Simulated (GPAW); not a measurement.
# RbMgF3 (Pm-3m) in GPAW: convergence with plane-wave cutoff (eV)

Aim: find how far plane-wave cutoff (eV) must go before the results for RbMgF3 settle, at PBE. This setting moves, with any that are tied to it; all else stays.

All numbers are computed with GPAW 26.7.0; they aren't measurements. Logs are shortened: lines on timing, memory, paths and dates and some standing lists are left out, and cuts for length are marked. The log counts tension as positive stress, the text compression.

## Step 1: The crystal as given

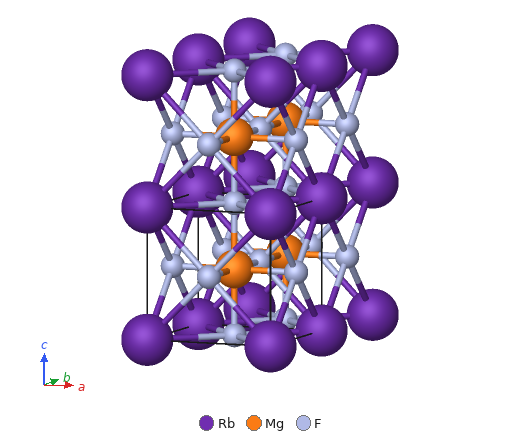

The structure, seen slightly off an axis (rubidium purple, magnesium orange, fluorine light blue).

The cell comes from a database or a generator and needn't be the stable form of this composition.

## Step 2: With plane-wave cutoff (eV) 300

Input file run.py:

```python
from ase.dft.bandgap import bandgap
from ase.io import read, write
from ase.units import GPa
from gpaw import GPAW, PW

atoms = read('POSCAR')

calc = GPAW(mode=PW(300),
            xc='PBE',
            kpts={'size': (5, 5, 5), 'gamma': True},
            occupations={'name': 'fermi-dirac', 'width': 0.05},
            nbands=34,
            convergence={'density': 1e-05, 'energy': 1e-05},
            maxiter=100,
            txt='gpaw.txt')
atoms.calc = calc
energy = atoms.get_potential_energy()
forces = atoms.get_forces()
stress = atoms.get_stress()
calc.write('gs.gpw')
write('result.traj', atoms)
print(f'Energy: {energy:.6f} eV')
print('Forces (eV/A):')
print(forces.round(4))
print('Stress (GPa):', (stress / GPa).round(3))
print('Fermi level:', round(calc.get_fermi_level(), 4), 'eV')
print(f'Gap: {bandgap(calc)[0]:.4f} eV, direct: {bandgap(calc, direct=True)[0]:.4f} eV')
```

Input file POSCAR:

```
RbMgF3
1.0
    4.0569340000      0.0000000000      0.0000000000
    0.0000000000      4.0569340000      0.0000000000
    0.0000000000      0.0000000000      4.0569340000
Rb Mg F
1 1 3
Direct
    0.0000000000      0.0000000000      0.0000000000
    0.5000000000      0.5000000000      0.5000000000
    0.5000000000      0.5000000000      0.0000000000
    0.5000000000      0.0000000000      0.5000000000
    0.0000000000      0.5000000000      0.5000000000
```

Potentials or basis: GPAW PAW data sets (gpaw-data 1.2.1), pw.

Launch:

```console
$ OMP_NUM_THREADS=1 python run.py
```

Wall time 13 s (1 thread of Intel Xeon Platinum 8259CL at 2.50GHz (Skylake/Cascade Lake), shared host); peak memory 0.14 GiB.

What came out:

| Quantity | Value |
| --- | --- |
| Free energy | -1.1275 eV |
| Pressure | -185.5 GPa |
| Band gap on the k mesh | 6.88 eV, direct |

## Step 3: With plane-wave cutoff (eV) 350

run.py, as its differences from that of step 2:

```diff
@@ -7,3 +7,3 @@
 
-calc = GPAW(mode=PW(300),
+calc = GPAW(mode=PW(350),
             xc='PBE',
```

POSCAR is that of step 2.

Potentials or basis: GPAW PAW data sets (gpaw-data 1.2.1), pw.

Launch:

```console
$ OMP_NUM_THREADS=1 python run.py
```

Run time: 16 s. Hardware: 1 thread of Intel Xeon Platinum 8259CL at 2.50GHz (Skylake/Cascade Lake), shared host; peak memory 0.14 GiB.

What came out:

* Free energy: -14.9824 eV
* Pressure: -92.1 GPa
* Band gap on the k mesh: 7.30 eV, indirect (least direct gap 7.50 eV)

## Step 4: With plane-wave cutoff (eV) 400

run.py, as its differences from that of step 3:

```diff
@@ -7,3 +7,3 @@
 
-calc = GPAW(mode=PW(350),
+calc = GPAW(mode=PW(400),
             xc='PBE',
```

POSCAR is that of step 3.

Launch:

```console
$ OMP_NUM_THREADS=1 python run.py
```

Run time: 13 s. Hardware: 1 thread of Intel Xeon Platinum 8259CL at 2.50GHz (Skylake/Cascade Lake), shared host; peak memory 0.15 GiB.

Results:

```yaml
Free_energy: -20.6667 eV
Pressure: -40.7 GPa
Band_gap_on_the_k_mesh: 7.36 eV, indirect (least direct gap 7.50 eV)
```

## Step 5: With plane-wave cutoff (eV) 500

run.py, as its differences from that of step 4:

```diff
@@ -7,3 +7,3 @@
 
-calc = GPAW(mode=PW(400),
+calc = GPAW(mode=PW(500),
             xc='PBE',
```

POSCAR is that of step 4.

Launch:

```console
$ OMP_NUM_THREADS=1 python run.py
```

Wall time 15 s (1 thread of Intel Xeon Platinum 8259CL at 2.50GHz (Skylake/Cascade Lake), shared host); peak memory 0.16 GiB.

Results:

```
Free energy            : -23.6469 eV
Pressure               : -2.2 GPa
Band gap on the k mesh : 7.41 eV, indirect (least direct gap 7.52 eV)
```

## Step 6: With plane-wave cutoff (eV) 600

run.py, as its differences from that of step 5:

```diff
@@ -7,3 +7,3 @@
 
-calc = GPAW(mode=PW(500),
+calc = GPAW(mode=PW(600),
             xc='PBE',
```

POSCAR is that of step 5.

Potentials or basis: GPAW PAW data sets (gpaw-data 1.2.1), pw.

Launch:

```console
$ OMP_NUM_THREADS=1 python run.py
```

Wall time 21 s (1 thread of Intel Xeon Platinum 8259CL at 2.50GHz (Skylake/Cascade Lake), shared host); peak memory 0.17 GiB.

It converged, with:

| Property | Result |
| --- | --- |
| Free energy | -23.9006 eV |
| Pressure | 3.9 GPa |
| Band gap on the k mesh | 7.41 eV, indirect (least direct gap 7.52 eV) |

## Step 7: With plane-wave cutoff (eV) 700

run.py, as its differences from that of step 6:

```diff
@@ -7,3 +7,3 @@
 
-calc = GPAW(mode=PW(600),
+calc = GPAW(mode=PW(700),
             xc='PBE',
```

POSCAR is that of step 6.

Launch:

```console
$ OMP_NUM_THREADS=1 python run.py
```

Run time: 21 s. Hardware: 1 thread of Intel Xeon Platinum 8259CL at 2.50GHz (Skylake/Cascade Lake), shared host; peak memory 0.18 GiB.

Results (log left out):

```yaml
Free_energy: -23.9398 eV
Pressure: 3.3 GPa
Band_gap_on_the_k_mesh: 7.41 eV, indirect (least direct gap 7.52 eV)
```

## Step 8: With plane-wave cutoff (eV) 800

run.py, as its differences from that of step 7:

```diff
@@ -7,3 +7,3 @@
 
-calc = GPAW(mode=PW(700),
+calc = GPAW(mode=PW(800),
             xc='PBE',
```

POSCAR is that of step 7.

Launch:

```console
$ OMP_NUM_THREADS=1 python run.py
```

Run time: 34 s. Hardware: 1 thread of Intel Xeon Platinum 8259CL at 2.50GHz (Skylake/Cascade Lake), shared host; peak memory 0.19 GiB.

It converged, with:

```
Free energy            : -24.0362 eV
Pressure               : 2.7 GPa
Band gap on the k mesh : 7.41 eV, indirect (least direct gap 7.52 eV)
```

## Step 9: With plane-wave cutoff (eV) 1000

run.py, as its differences from that of step 8:

```diff
@@ -7,3 +7,3 @@
 
-calc = GPAW(mode=PW(800),
+calc = GPAW(mode=PW(1000),
             xc='PBE',
```

POSCAR is that of step 8.

Potentials or basis: GPAW PAW data sets (gpaw-data 1.2.1), pw.

Launch:

```console
$ OMP_NUM_THREADS=1 python run.py
```

Wall time 44 s (1 thread of Intel Xeon Platinum 8259CL at 2.50GHz (Skylake/Cascade Lake), shared host); peak memory 0.22 GiB.

It converged, with:

| Quantity | Value |
| --- | --- |
| Free energy | -24.2239 eV |
| Pressure | 3.1 GPa |
| Band gap on the k mesh | 7.42 eV, indirect (least direct gap 7.53 eV) |

## Step 10: With plane-wave cutoff (eV) 1200

run.py, as its differences from that of step 9:

```diff
@@ -7,3 +7,3 @@
 
-calc = GPAW(mode=PW(1000),
+calc = GPAW(mode=PW(1200),
             xc='PBE',
```

POSCAR is that of step 9.

Potentials or basis: GPAW PAW data sets (gpaw-data 1.2.1), pw.

Launch:

```console
$ OMP_NUM_THREADS=1 python run.py
```

gpaw.txt:

```text
__  _  _
 | _ |_)|_||  |
 |__||  | ||/\| - 26.7.0

Input parameters:
  mode=PW(ecut=1200.0),
  convergence={'density': 1e-05, 'energy': 1e-05},
  kpts=MonkhorstPack(size=(5, 5, 5), gamma=True),
  maxiter=100,
  nbands=34,
  occupations=Occupations(name='fermi-dirac', width=0.05),
  xc=XC(name='PBE')

Diagonalizing LCAO Hamiltonian
Converting LCAO to pw mode
   .---------.
  /|         |
 * |         |
 |F|   Mg    |
 | |         |
 | .--F------.
 |/    F    /
 Rb--------*

Atoms  # Å, Bohr magnetons
|   | symbol |        x |        y |        z |    initial magnetic moments |
|---|--------|----------|----------|----------|-----------------------------|
| 0 |     Rb | 0.000000 | 0.000000 | 0.000000 | ( 0.0000,  0.0000,  0.0000) |
| 1 |     Mg | 2.028467 | 2.028467 | 2.028467 | ( 0.0000,  0.0000,  0.0000) |
| 2 |      F | 2.028467 | 2.028467 | 0.000000 | ( 0.0000,  0.0000,  0.0000) |
| 3 |      F | 2.028467 | 0.000000 | 2.028467 | ( 0.0000,  0.0000,  0.0000) |
| 4 |      F | 0.000000 | 2.028467 | 2.028467 | ( 0.0000,  0.0000,  0.0000) |

Unit cell  # Å
| periodic |        x |        y |        z |  lengths |    angles |
|----------|----------|----------|----------|----------|-----------|
|      yes | 4.056934 | 0.000000 | 0.000000 | 4.056934 | 90.000000 |
|      yes | 0.000000 | 4.056934 | 0.000000 | 4.056934 | 90.000000 |
|      yes | 0.000000 | 0.000000 | 4.056934 | 4.056934 | 90.000000 |

Number of symmetries: 48
Symmetry operations  # r_c * U_cc + t_c -> r_c
|    | kind |            matrix            |
|----|------|------------------------------|
|  0 |  E   |  1, 0, 0,  0, 1, 0,  0, 0, 1 |
|  1 |  σ   |  1, 0, 0,  0, 1, 0,  0, 0,-1 |
|  2 |  σ   |  1, 0, 0,  0, 0, 1,  0, 1, 0 |
|  3 |  C4  |  1, 0, 0,  0, 0, 1,  0,-1, 0 |
|  4 |  C4  |  1, 0, 0,  0, 0,-1,  0, 1, 0 |
|  5 |  σ   |  1, 0, 0,  0, 0,-1,  0,-1, 0 |
|  6 |  σ   |  1, 0, 0,  0,-1, 0,  0, 0, 1 |
|  7 |  C2  |  1, 0, 0,  0,-1, 0,  0, 0,-1 |
|  8 |  σ   |  0, 1, 0,  1, 0, 0,  0, 0, 1 |
|  9 |  C2  |  0, 1, 0,  1, 0, 0,  0, 0,-1 |
| 10 |  C3  |  0, 1, 0,  0, 0, 1,  1, 0, 0 |
| 11 |  S6  |  0, 1, 0,  0, 0, 1, -1, 0, 0 |
| 12 |  S6  |  0, 1, 0,  0, 0,-1,  1, 0, 0 |
| 13 |  C3  |  0, 1, 0,  0, 0,-1, -1, 0, 0 |
| 14 |  C4  |  0, 1, 0, -1, 0, 0,  0, 0, 1 |
| 15 |  S4  |  0, 1, 0, -1, 0, 0,  0, 0,-1 |
| 16 |  C3  |  0, 0, 1,  1, 0, 0,  0, 1, 0 |
| 17 |  S6  |  0, 0, 1,  1, 0, 0,  0,-1, 0 |
| 18 |  σ   |  0, 0, 1,  0, 1, 0,  1, 0, 0 |
| 19 |  C4  |  0, 0, 1,  0, 1, 0, -1, 0, 0 |
| 20 |  C2  |  0, 0, 1,  0,-1, 0,  1, 0, 0 |
| 21 |  S4  |  0, 0, 1,  0,-1, 0, -1, 0, 0 |
| 22 |  S6  |  0, 0, 1, -1, 0, 0,  0, 1, 0 |
| 23 |  C3  |  0, 0, 1, -1, 0, 0,  0,-1, 0 |
| 24 |  S6  |  0, 0,-1,  1, 0, 0,  0, 1, 0 |
| 25 |  C3  |  0, 0,-1,  1, 0, 0,  0,-1, 0 |
| 26 |  C4  |  0, 0,-1,  0, 1, 0,  1, 0, 0 |
| 27 |  σ   |  0, 0,-1,  0, 1, 0, -1, 0, 0 |
| 28 |  S4  |  0, 0,-1,  0,-1, 0,  1, 0, 0 |
| 29 |  C2  |  0, 0,-1,  0,-1, 0, -1, 0, 0 |
| 30 |  C3  |  0, 0,-1, -1, 0, 0,  0, 1, 0 |
| 31 |  S6  |  0, 0,-1, -1, 0, 0,  0,-1, 0 |
| 32 |  C4  |  0,-1, 0,  1, 0, 0,  0, 0, 1 |
| 33 |  S4  |  0,-1, 0,  1, 0, 0,  0, 0,-1 |
| 34 |  S6  |  0,-1, 0,  0, 0, 1,  1, 0, 0 |
| 35 |  C3  |  0,-1, 0,  0, 0, 1, -1, 0, 0 |
| 36 |  C3  |  0,-1, 0,  0, 0,-1,  1, 0, 0 |
| 37 |  S6  |  0,-1, 0,  0, 0,-1, -1, 0, 0 |
| 38 |  σ   |  0,-1, 0, -1, 0, 0,  0, 0, 1 |
| 39 |  C2  |  0,-1, 0, -1, 0, 0,  0, 0,-1 |
| 40 |  σ   | -1, 0, 0,  0, 1, 0,  0, 0, 1 |
| 41 |  C2  | -1, 0, 0,  0, 1, 0,  0, 0,-1 |
| 42 |  C2  | -1, 0, 0,  0, 0, 1,  0, 1, 0 |
| 43 |  S4  | -1, 0, 0,  0, 0, 1,  0,-1, 0 |
| 44 |  S4  | -1, 0, 0,  0, 0,-1,  0, 1, 0 |
[... 89 lines left out ...]
    |   2s |  2.000 |     -79.840 |    1.090 |
    |   3s |  2.000 |      -4.705 |    1.090 |
    |   2p |  6.000 |     -46.613 |    1.085 |
    |   3p |  0.000 |      -1.330 |    1.085 |
    |    d |        |       0.000 |    1.037 |

    Using partial waves for Mg as LCAO basis

  F:
    name:    Fluorine
    Z:       9.0
    valence: 7
    core:    2
    charge:  0.0  # [|e|]
    compensation charges:
      type: gauss
      rc: 0.20  # [Å]
      lmax: 2
    cutoffs:
      filter: 1.14  # [Å]
      core: 0.74  # [Å]
    projectors
    | kind |    occ | energy [eV] | rcut [Å] |
    |------|--------|-------------|----------|
    |   2s |  2.000 |     -29.898 |    0.635 |
    |   2p |  5.000 |     -11.110 |    0.635 |
    |    s |        |      -2.687 |    0.635 |
    |    p |        |      16.102 |    0.635 |
    |    d |        |       0.000 |    0.635 |

    Using partial waves for F as LCAO basis

Reference energy: -94695.239668  # eV

eigensolver:
  PPCG
  Converge bands: occupied
  niter=2

density mixing:
  MSR1-Mixer
  Pratt-step length: 0.05
  Maximum mixing coefficient: 0.75
  Old densities: 10
  SVD Regularization: 0.005
  Good broyden scale: 1.0
  Trust region scale: 1.0
  Backstep threshold: 4.0
  History deletion threshold: 6.0
  Fourier metric: weight=20.0, sigma=0.015

occupation numbers:
  Fermi-Dirac:
    width: 0.0500  # eV

poisson solver:
  ecut: 9600.0  # eV

xc functional:
  name: PBE with 2 nearest neighbor stencil

convergence criteria:
- Maximum integral of absolute [dens]ity change: 1e-05 electrons / valence electron
- Maximum [total energy] change in last 3 cyles: 1e-05 eV / valence electron
- Maximum integral of absolute [eigenst]ate change: 4e-08 eV^2 / valence electron
maximum number of iterations: 100

SCF iterations
|iter     | |      energy | eigst |  dens |
|---------|-|-------------|-------|-------|
|iter:   1| |  -25.704664 | -0.00 |       |
|iter:   2| |  -25.346045 | -1.59 | -1.16 |
|iter:   3| |  -24.270604 | -0.67 | -1.21 |
|iter:   4| |  -24.283414 | -2.96 | -1.67 |
|iter:   5| |  -24.296598 | -3.00 | -1.93 |
|iter:   6| |  -24.296798 | -4.54 | -2.93 |
|iter:   7| |  -24.296856c| -5.78 | -3.34 |
|iter:   8| |  -24.296860c| -6.60 | -3.97 |
|iter:   9| |  -24.296860c| -7.56c| -5.04c|

Converged in 9 steps
Energy contributions relative to reference atoms: (reference = -94695.239668)

Energy contributions:
  Kinetic:          30.501764
  Coulomb:         -27.203007
  Zero:             -0.226759
  External:          0.000000
  Xc:              -27.368859
  Entropy:          -0.000000
  Spinorbit:         0.000000
  ----------------------------
  Free energy:     -24.296860
  Extrapolated:    -24.296860

dipole moment: (-27.628091, -27.628091, -27.628091)  # |e|*Ang

Fermi level: 3.301
Eigenvalues  # (at kpt = [0.000, 0.000, 0.000])
| band index |      eig [eV] | occ [0-2] |
|------------|---------------|-----------|
|          0 |       -70.265 |     2.000 |
|        ... |               |           |
|         12 |        -1.200 |     2.000 |
|         13 |        -1.200 |     2.000 |
|         14 |         0.309 |     2.000 |
|         15 |         0.309 |     2.000 |
|         16 |         0.309 |     2.000 |
|         17 |         0.726 |     2.000 |
[... 8 lines left out ...]
|         26 |        14.795 |     0.000 |
|         27 |        17.716 |     0.000 |
|        ... |               |           |
|         33 |        24.554 |     0.000 |

Gap: 7.416 eV
Transition (v -> c):
  (s=0, k=9, n=19, [0.40, 0.40, 0.40]) -> (s=0, k=0, n=20, [0.00, 0.00, 0.00])
Direct/indirect transitions are different
Direct gap: 7.527 eV
Transition at: (s=0, k=0, n=19, [0.00, 0.00, 0.00])

Forces  # eV/Ang
|        x |        y |        z |
|----------|----------|----------|
|  0.00000 | -0.00000 |  0.00000 |  # Rb   0
|  0.00000 |  0.00000 |  0.00000 |  # Mg   1
| -0.00000 | -0.00000 |  0.00000 |  # F    2
| -0.00000 |  0.00000 | -0.00000 |  # F    3
|  0.00000 | -0.00000 | -0.00000 |  # F    4

Stress tensor  # eV/Ang^3
|         x |         y |         z |
|-----------|-----------|-----------|
| -0.023530 |  0.000000 |  0.000000 |
|  0.000000 | -0.023530 |  0.000000 |
|  0.000000 |  0.000000 | -0.023530 |

# Writing to gs.gpw (mode='')
```

stdout:

```text
Energy: -24.296860 eV
Forces (eV/A):
[[ 0. -0.  0.]
 [ 0.  0.  0.]
 [-0. -0.  0.]
 [-0.  0. -0.]
 [ 0. -0. -0.]]
Stress (GPa): [-3.77 -3.77 -3.77  0.    0.    0.  ]
Fermi level: 3.3008 eV
Gap: 7.4158 eV, direct: 7.5268 eV
```

Run time: 61 s. Hardware: 1 thread of Intel Xeon Platinum 8259CL at 2.50GHz (Skylake/Cascade Lake), shared host; peak memory 0.27 GiB.

Results:

```yaml
Free_energy: -24.2969 eV
Pressure: 3.8 GPa
Band_gap_on_the_k_mesh: 7.42 eV, indirect (least direct gap 7.53 eV)
```

## Step 11: Result

```tsv
plane-wave cutoff (eV)	energy less the tightest run, at zero smearing (meV/atom)	pressure (GPa)	gap on the mesh (eV)	SCF cycles	CPU time (s)	peak memory (GiB)
300	4633.88	-185.46	6.878	10	13	0.14
350	1862.90	-92.14	7.300	9	16	0.14
400	726.03	-40.70	7.365	9	13	0.15
500	129.99	-2.21	7.405	9	15	0.16
600	79.24	3.87	7.411	10	21	0.17
700	71.41	3.32	7.409	10	21	0.18
800	52.13	2.67	7.410	9	34	0.19
1000	14.59	3.08	7.415	9	44	0.22
1200	0.00	3.77	7.416	9	61	0.27
```

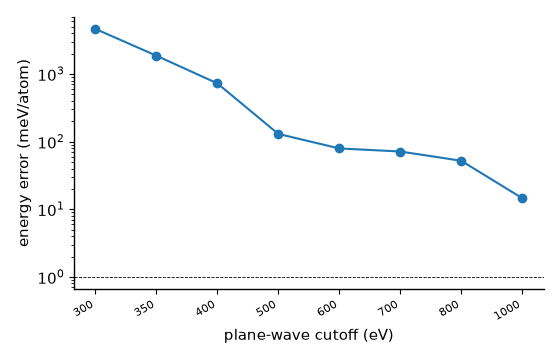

Size of the energy error against the tightest run, which is left out; errors under 0.01 meV/atom are drawn at 0.01, and the dashed line marks 1 meV/atom.

Against the tightest run, the gap on the mesh stays within 0.01 eV from 600 on. Not settled before the last step: the energy (to 1 meV/atom), the pressure (to 0.1 GPa). The tightest run that finished is the yardstick and may itself not be fully converged.

Caveats: an odd mesh through Γ misses points on the zone boundary, where band edges often lie.
